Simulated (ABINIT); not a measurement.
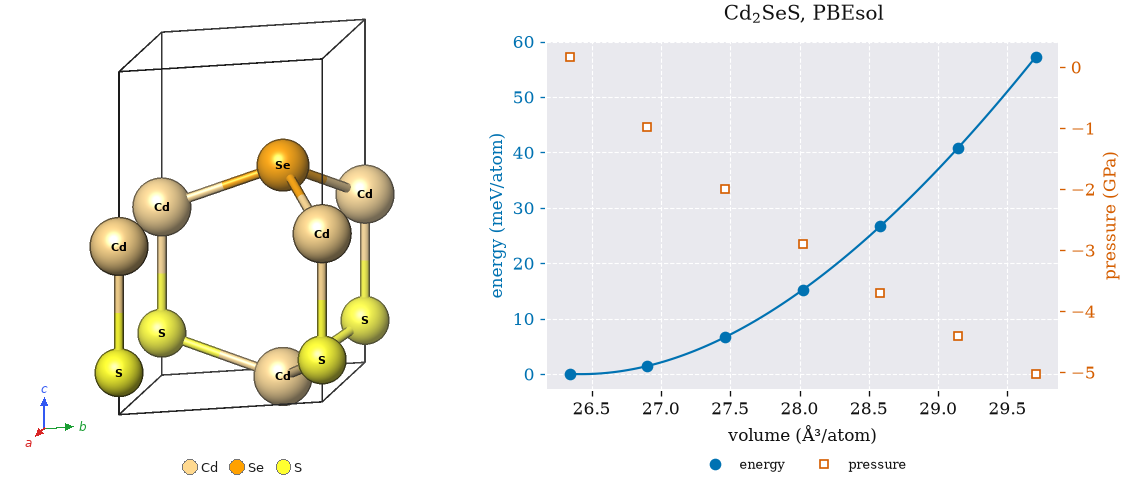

The plot gives the computed energy and pressure against volume for Cd₂SeS, space group P3m1 (No. 156). The conventional cell is drawn beside the plot.

Cell as given: a = 4.298 Å, b = 4.298 Å, c = 7.008 Å, α = 90.00°, β = 90.00°, γ = 120.00°; 4 atoms.

Method: plane-wave DFT, no spin polarisation; energies at scaled volumes of the given cell, shape and fractions fixed, counted from the fit's minimum, third-order Birch-Murnaghan fit (ABINIT 10.8.3). Level: PBEsol.

| setting | value |
| --- | --- |
| k mesh | 7×7×4 |
| occupations | Fermi–Dirac |
| smearing width | 0.05 eV |
| potentials | JTH PAW PBE v2.0 |
| wave cutoff | 598.7 eV |
| program settings | ecut fine grid 1197.3 eV |

The numbers behind the figure:

```tsv
volume (Å³/atom)	energy (meV/atom)	pressure (GPa)
26.34	0.06	0.17
26.90	1.44	-0.98
27.46	6.68	-2.00
28.02	15.22	-2.90
28.58	26.72	-3.70
29.14	40.82	-4.40
29.70	57.26	-5.03
```

Limits of the calculation: the fit and the printed pressures may not fully agree, or the minimum may lie near the end of the range; pressures at fixed basis lie under the slope of the energies; the atomic fractions, and in a volume scan the shape, are frozen while scaling, which makes layered, chain and framework solids too stiff.

Timing: the PBEsol equation of state behind this (4 atoms in its input) took 5.9 min (wall time) on 4 MPI ranks of Intel Xeon Platinum 8488C (Sapphire Rapids). Launch command: `mpirun --bind-to none -np 4 abinit run.abi > log 2>&1`. The host was shared, so the time is rough.
